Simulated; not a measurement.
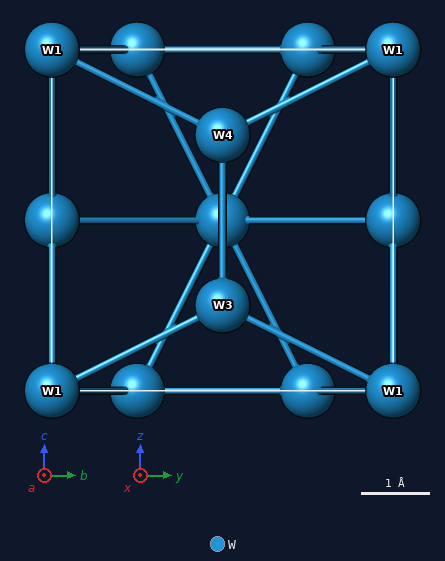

Energy scan for a crystal of W (Pm-3n), in which the cell is strained in shear in the yz plane, with the atoms kept at their fractional coordinates. x, y and z are the Cartesian axes of the input. The picture shows the reference cell. Style: ball-and-stick. Shown: the cell of the calculation, along the a axis.

All numbers below come from DFT r2SCAN, scalar-relativistic, plane waves, PAW. (plane-wave cutoff 500 eV; k-point mesh 8 × 8 × 8; occupations gaussian; smearing width 0.15 eV; no spin polarisation). Energies (free energies at the smearing named) are counted from the relaxed crystal.

Input file:
```yaml
crystal:
  lattice:
    - [5.0530320343, 0.0, 0.0]
    - [0.0, 5.0530320343, 0.0]
    - [0.0, 0.0, 5.0530320343]
  atoms:
    - { symbol: W, position: [0.0, 0.0, 0.0] }
    - { symbol: W, position: [0.5, 0.5, 0.5] }
    - { symbol: W, position: [0.0, 0.5, 0.25] }
    - { symbol: W, position: [0.0, 0.5, 0.75] }
    - { symbol: W, position: [0.25, 0.0, 0.5] }
    - { symbol: W, position: [0.75, 0.0, 0.5] }
    - { symbol: W, position: [0.5, 0.75, 0.0] }
    - { symbol: W, position: [0.5, 0.25, 0.0] }
basis:
  ecutwfc: 500
kpoints:
  mp_grid: { grid: [8, 8, 8] }
hamiltonian:
  xc: r2scan
scf:
  occupations: { method: gaussian, width: 0.15 }
output:
  forces: true
  stress: true
  eigenvalues: true
```

Launched with:
```bash
dft run input.yaml --threads 2 --pin off --max-ram 5120MiB --backend cpu --events-out ev --progress --plain --runs-dir out
```

**Predict the energy profile (the strain: −0.0600, −0.0450, −0.0300, −0.0150, 0.0000, 0.0150, 0.0225, 0.0300, 0.0375, 0.0450, 0.0525, 0.0600).**

```tsv
engineering shear strain	energy change (meV/atom)
−0.0600	19.3
−0.0450	10.9
−0.0300	4.8
−0.0150	1.2
0.0000	0.0
0.0150	1.2
0.0225	2.7
0.0300	4.8
0.0375	7.5
0.0450	10.9
0.0525	14.8
0.0600	19.3
```

Points that are alike by symmetry were computed once.

The lowest computed point lies at the strain 0.00 (0.0 meV/atom). At the ends of the scan the energy is 19.3 meV/atom (−0.06) and 19.3 meV/atom (0.06). The curvature at zero strain, (1/V) d²E/dε², is about 110 GPa; it is C₄₄ with clamped ions. The distortion takes the space group from Pm-3n to Cccm. At the strain −0.06 the cell of the drawing goes b 5.053 → 5.055 Å, c 5.053 → 5.055 Å, α 90.0° → 93.4°.

Run times: 8 of the runs behind this (r2SCAN single point; inputs of 8 atoms) took 57 s to 2.1 min of wall time each (median 95 s), on 2 threads of Intel Xeon at 2.5 GHz (Skylake/Cascade Lake). The hosts were shared, and the program was a development build.
